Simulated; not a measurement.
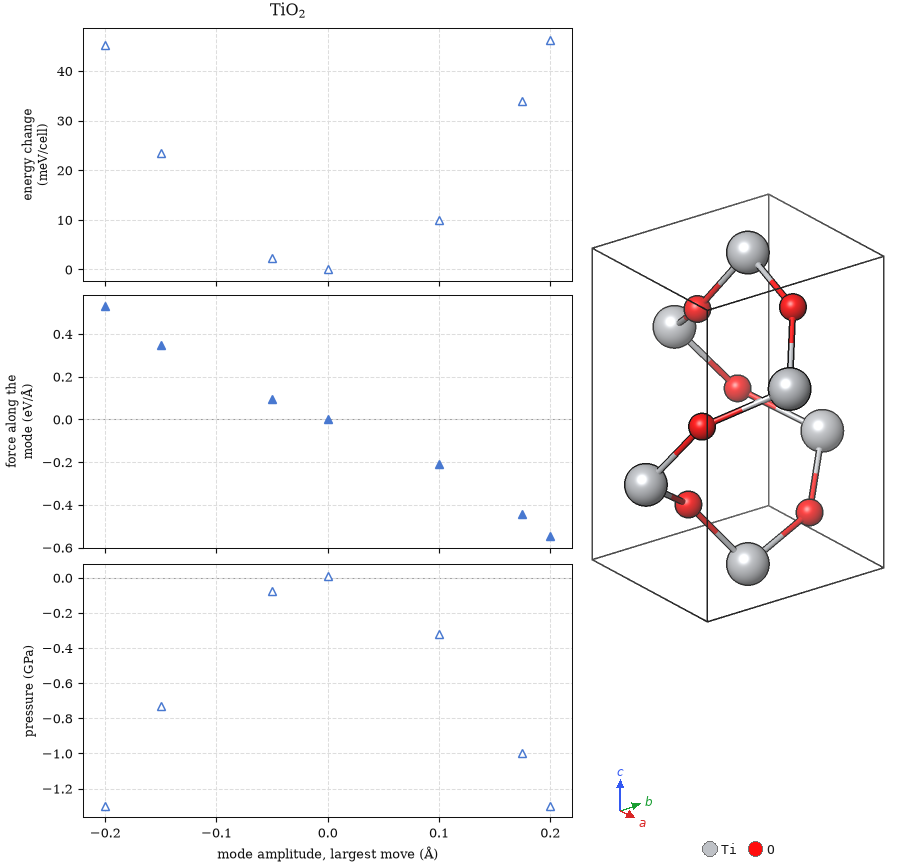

Plotted: energy change, force along the mode and pressure against mode amplitude for TiO₂, space group P3_121 (No. 152). The cell is drawn beside the plot.

The given structure:
```xyz
9
Lattice="5.5620 0.0000 0.0000 -2.7810 4.8168 0.0000 0.0000 0.0000 6.0602" Properties=species:S:1:pos:R:3 pbc="T T T"
Ti    2.5928    0.0000    2.0201
Ti   -1.2964    2.2454    4.0402
Ti    1.4846    2.5714    0.0000
O     1.5745    1.3089    1.2945
O     3.6412    0.7091    3.3145
O     3.1273    2.7989    5.3346
O     0.3463    2.0180    4.7658
O    -1.2065    3.5079    2.7457
O     0.8602    4.1078    0.7256
```

Displacement pattern for amplitude 1 (x, y, z for each atom, in the order of the cell):
| atom | x | y | z |
| --- | --- | --- | --- |
| Ti1 | −0.07 | −0.22 | 0.16 |
| Ti2 | −0.12 | 0.15 | −0.02 |
| Ti3 | 0.22 | 0.01 | −0.14 |
| O4 | 0.16 | −0.57 | −0.73 |
| O5 | −0.71 | 0.06 | 0.58 |
| O6 | 0.28 | 0.50 | 0.14 |
| O7 | 0.16 | 0.67 | −0.43 |
| O8 | −0.51 | −0.17 | −0.34 |
| O9 | 0.55 | −0.33 | 0.77 |

Computed with an electronic-structure code: a normal mode of the cell frozen into a crystal at growing amplitude, by plane-wave density functional theory with PAW datasets, free energies less that of the undisturbed cell, pressure positive in compression; scalar-relativistic. Level: r2SCAN, no spin polarisation.

wave cutoff 500 eV; k mesh 6×6×4; occupations Gaussian; smearing width 0.05 eV; k shift (0, 0, 0) (mesh steps); start relaxed.

The points at mode amplitude −0.100 Å, 0.050 Å and 0.150 Å are left out of the plot. What values does the calculation give there?

```
mode amplitude, largest move (Å)  energy change (meV/cell)  force along the mode (eV/Å)  pressure (GPa)
                          -0.100                       9.8                         0.21          -0.321
                           0.050                       2.4                        -0.10          -0.073
                           0.150                      24.0                        -0.36          -0.731
```

Run times: 10 of the runs behind this (r2SCAN single point; inputs of 9 atoms) took 4.6 to 21 s of wall time each (median 16 s), on 2 threads of AMD EPYC 9R45 (Zen 5). Launch command: `dft run input.yaml --threads 2 --pin off --max-ram 5120MiB --backend cpu --events-out ev --progress --plain --runs-dir out`. The hosts were shared, so the times are rough. The program was a development build.
